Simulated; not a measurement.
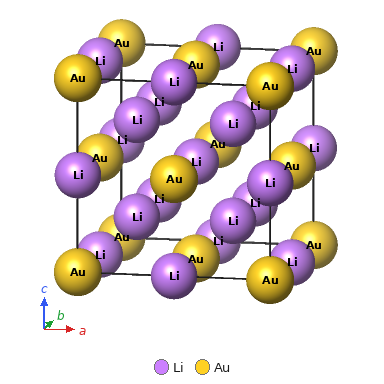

View slightly off an axis, drawn as a spheres-only model. The outline marks the conventional unit cell.

Cell dimensions are a = 6.221 Å, b = 6.221 Å, c = 6.221 Å, α = 90.00°, β = 90.00°, γ = 90.00°.

The composition is Li3Au.

Q: Lattice type?

A: Face-centred cubic.

Q: What space-group symmetry does the structure have?

A: Fm-3m (No. 225), with Li on 8c, Li on 4b and Au on 4a.

Q: Which known structure type is this?

A: D0₃ (BiF₃ or Fe₃Al type).

It goes back to a structure as deposited in the Crystallography Open Database. Atoms and cell were optimised with DFT PBEsol, scalar-relativistic, plane waves, PAW.

A run of the PBEsol cell relaxation behind this (4 atoms in its input) took 21 s on one thread of Arm Neoverse N1, with a peak memory of 0.37 GiB. The host was shared, and the program was a development build.
